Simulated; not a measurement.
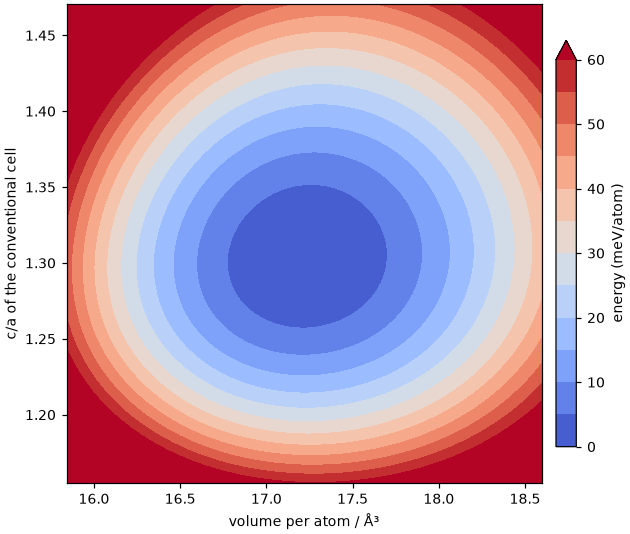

Energy landscape of NiTe (P6_3/mmc, No. 194; 4 atoms in the cell). 
- The energy is mapped over volume and the cell's shape.
- Coordinates scanned: (1) volume per atom; (2) c/a of the conventional cell.
- Nothing is relaxed (symmetry fixes all fractional coordinates).
- The grid has 7 × 7 points.
- Points are written as (first, second).
- Energies: meV/atom, counted from the lowest grid point.
- The runs have no spin polarisation; a magnetic state may lie lower.
- All numbers below come from an electronic-structure code, DFT LDA, scalar-relativistic, plane waves, PAW. Settings: cutoff 520 eV, k-mesh 15×15×10 in the order of the run's cell vectors, gaussian smearing 0.15 eV, no spin polarisation.

In the figure: filled contours, one colour for all values above the top of the scale. Between grid points the surface is interpolated. 

Question: Describe this landscape.

Answer: The lowest grid point is at (17.22 Å³, 1.303). It is the only kind of minimum in the scanned range. The highest grid point, (15.84 Å³, 1.155), lies 117 meV/atom above the lowest. Round the minimum the two coordinates are weakly coupled (coupling −0.05 in units of the two stiffnesses).

Grid values (meV/atom):

| c/a of the conventional cell ↓, volume per atom → | 15.84 | 16.30 | 16.76 | 17.22 | 17.68 | 18.14 | 18.60 |
| --- | --- | --- | --- | --- | --- | --- | --- |
| 1.470 | 113 | 78 | 58 | 49 | 50 | 60 | 77 |
| 1.413 | 82 | 49 | 30 | 23 | 26 | 37 | 55 |
| 1.357 | 61 | 30 | 12 | 6 | 10 | 22 | 42 |
| 1.303 | 52 | 22 | 5 | 0 | 5 | 17 | 38 |
| 1.252 | 58 | 28 | 11 | 6 | 11 | 24 | 45 |
| 1.203 | 79 | 48 | 31 | 26 | 30 | 43 | 63 |
| 1.155 | 117 | 85 | 67 | 60 | 63 | 75 | 94 |

Time for the 49 points that were run: 18 min on 4 threads of Arm Neoverse N1 (shared host).
